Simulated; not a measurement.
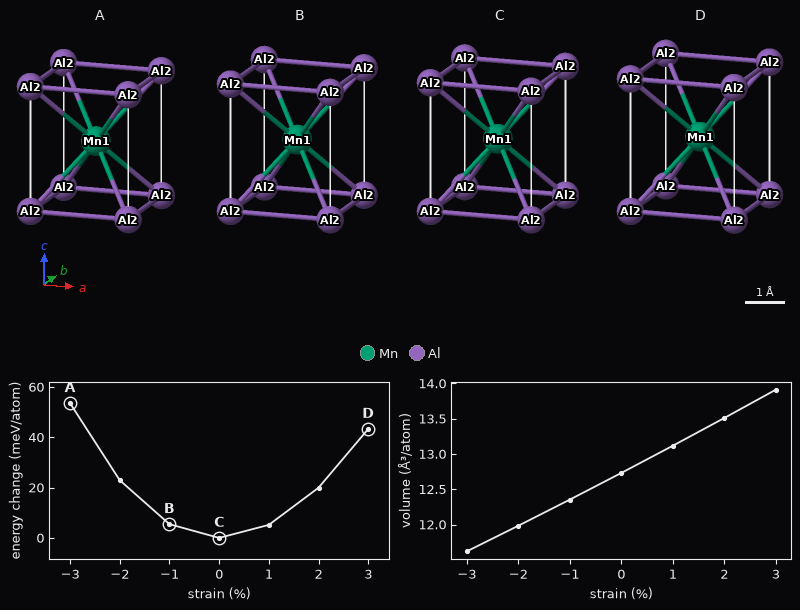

Members of a series of calculations on solid MnAl (set up in P4/mmm), marked on the first curve. Style: ball-and-stick. Shown: the cell of the calculation, slightly off an axis.

Theory: DFT PBEsol, scalar-relativistic, plane waves, PAW. Settings: plane-wave cutoff 420 eV; k-point mesh 16 × 16 × 12; occupations gaussian; smearing width 0.1 eV; collinear spin.

> Which kind of strain is it, and how does the structure respond?

Equal strain along all axes, cell held, atoms relaxed. A (strain −3.0 %): energy change 53.6 meV/atom, volume 11.62 Å³ per atom. B (strain −1.0 %): energy change 5.5 meV/atom, volume 12.35 Å³ per atom. C (strain 0.0 %): energy change 0.0 meV/atom, volume 12.73 Å³ per atom. D (strain 3.0 %): energy change 43.3 meV/atom, volume 13.91 Å³ per atom. The rest compares A with D. The volume changes by +19.7 %, with a = b 2.651 → 2.815 Å (+6.2 %), c 3.306 → 3.511 Å (+6.2 %). Some distances before and after: Mn–Mn 2.651 → 2.815 Å, Al–Al 2.651 → 2.815 Å, Al–Mn 2.499 → 2.654 Å.

Timing: 7 of the runs behind this (PBEsol single point; inputs of 2 atoms) needed 17 to 37 s of wall time each (median 30 s), on one thread (processor not recorded). The program was a development build.
